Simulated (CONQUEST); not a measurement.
## Energy of NbAgO3 along an even scaling of the cell

System: NbAgO3 (Pm-3m, 5 atoms in the cell).
Method: Kohn-Sham DFT of a periodic cell, PBEsol, PseudoDojo NC PBEsol, no spin polarisation (CONQUEST 1.3).

The 7 runs differ only in the geometry, by an even scaling of the cell at fixed fractional positions. The structure derives from a Materials Project entry.

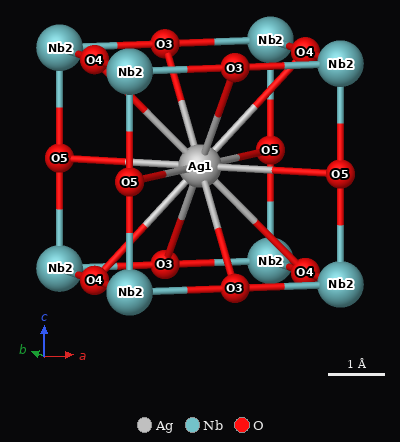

Figure 1. The structure of run 4 (ball-and-stick view of the cell of the calculation, seen slightly off an axis; atoms are numbered from 1 in the order of the input). An atom can appear more than once, as a periodic image.

**Input of run 4**
```
IO.Title NbAgO3
IO.Coordinates coords.dat
IO.FractionalAtomicCoords T
IO.Iprint 2
IO.Iprint_init 1
General.NumberOfSpecies 3
General.PseudopotentialType hamann
AtomMove.TypeOfRun static
AtomMove.FullStress T
Grid.PointsAlongX 48
Grid.PointsAlongY 48
Grid.PointsAlongZ 48
DM.SolutionMethod diagon
Diag.MPMesh T
Diag.GammaCentred T
Diag.MPMeshX 7
Diag.MPMeshY 7
Diag.MPMeshZ 7
Diag.kT 0.00183747
minE.SCTolerance 1e-6
SC.MaxIters 100
IO.AtomChargeOutput T
%block ChemicalSpeciesLabel
1 107.870 Ag
2 92.910 Nb
3 16.000 O
%endblock
```

Command:
```bash
OMP_NUM_THREADS=1 Conquest
```

Lattice vectors (Å) and fractional positions of run 4:
```
   4.023986    0.000000    0.000000
   0.000000    4.023986    0.000000
   0.000000    0.000000    4.023986
Ag  0.500000  0.500000  0.500000
Nb  0.000000  0.000000  0.000000
O   0.500000  0.000000  0.000000
O   0.000000  0.500000  0.000000
O   0.000000  0.000000  0.500000
```

Run 5 has the same physical settings and fractional positions; its lattice vectors (Å) are:
```
   4.050636    0.000000    0.000000
   0.000000    4.050636    0.000000
   0.000000    0.000000    4.050636
```

**Results, with one run withheld**

| run | volume per atom (Å³) | free energy per atom, from the lowest run given (meV) | pressure (GPa) | gap on the mesh (eV) |
| --- | --- | --- | --- | --- |
| 1 | 12.250 | 4.19 | 5.56 | 1.24 |
| 2 | 12.510 | 0.00 | −0.04 | 1.22 |
| 3 | 12.771 | 2.71 | −3.40 | 1.19 |
| 4 | 13.032 | 10.51 | −6.37 | 1.17 |
| 5 | 13.292 | ? | ? | ? |
| 6 | 13.553 | 45.49 | −13.75 | 1.13 |
| 7 | 13.814 | 69.03 | −15.04 | 1.10 |

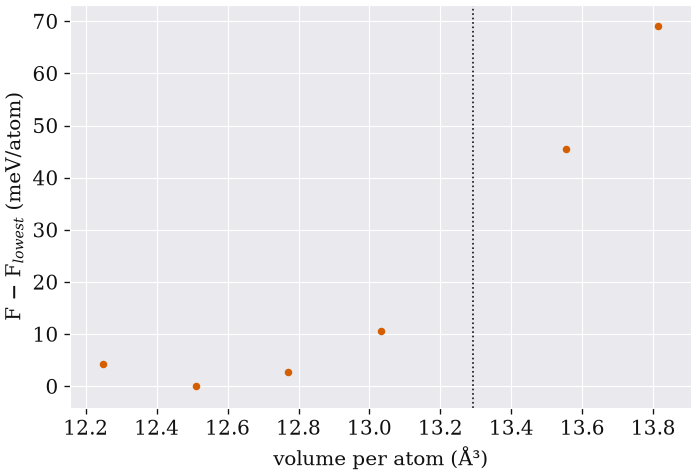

Figure 2. Free energy per atom of the runs given; the dotted line marks run 5.

Fit the runs given and predict run 5.

A cubic polynomial in V^(−2/3) (the Birch–Murnaghan form), fitted to the 6 runs given, misses them by at most 0.62 meV per atom. With x = V^(−2/3) − 0.18116 Å⁻², it reads F = 8.4737 − 4237.6 x + 5.205e+05 x² − 2.8671e+05 x³ (meV per atom). At run 5 it gives 25.49 meV per atom, and the run itself gives 24.47. The slope of the fit gives a pressure −dF/dV of −10.47 GPa there, and the run prints −11.05 GPa. The two needn't agree exactly: the fit is approximate, and the printed stress carries an error of its own. The fit has its minimum at 12.542 Å³ per atom, where V d²F/dV² gives 201 GPa: the bulk modulus at this level, since symmetry fixes the shape and the positions. The gap on the mesh goes, without turning, from 1.24 eV in run 1 to 1.10 eV in run 7; run 5 has 1.15 eV. These are gaps of this functional on this mesh, which can miss the band edges; they aren't the measured gap.

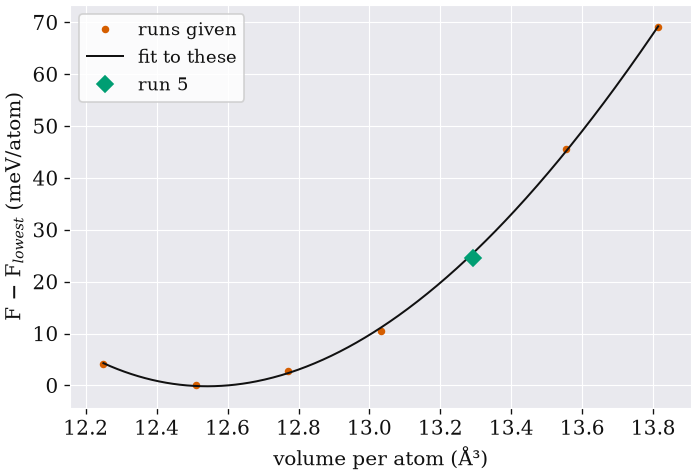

Figure 3. The fit and the withheld run.

**Some lines of the output (run 5)**
```
[...]
      Using Fermi-Dirac smearing
          DFT Total Energy                 :      -265.993999043711824 Ha
          Free Energy (E-TS)               :      -266.842078172550487 Ha
          DFT Total Energy                 :      -265.509724299235927 Ha
          DFT Total Energy                 :      -266.585735904046203 Ha
          DFT Total Energy                 :      -266.619132508890971 Ha
          Free Energy (E-TS)               :      -266.628546846494373 Ha
          DFT Total Energy                 :      -266.621463957006370 Ha
          DFT Total Energy                 :      -266.626890630263119 Ha
          DFT Total Energy                 :      -266.626929476693363 Ha
          DFT Total Energy                 :      -266.626930746429139 Ha
          DFT Total Energy                 :      -266.626931949827281 Ha
      |* DFT total energy        =      -266.626931949827281 Ha
    force: Average pressure:    -11.04766884 GPa
```

Notes: With a small basis of atomic orbitals these values can differ much from converged plane-wave results.

Timing: 7 timed runs behind this (PBEsol equation of state) took 6.8 to 8.5 min of wall time each (median 7.5 min), on one thread of Intel Xeon at 2.5 GHz (Skylake/Cascade Lake). The hosts were shared, so the times are rough.
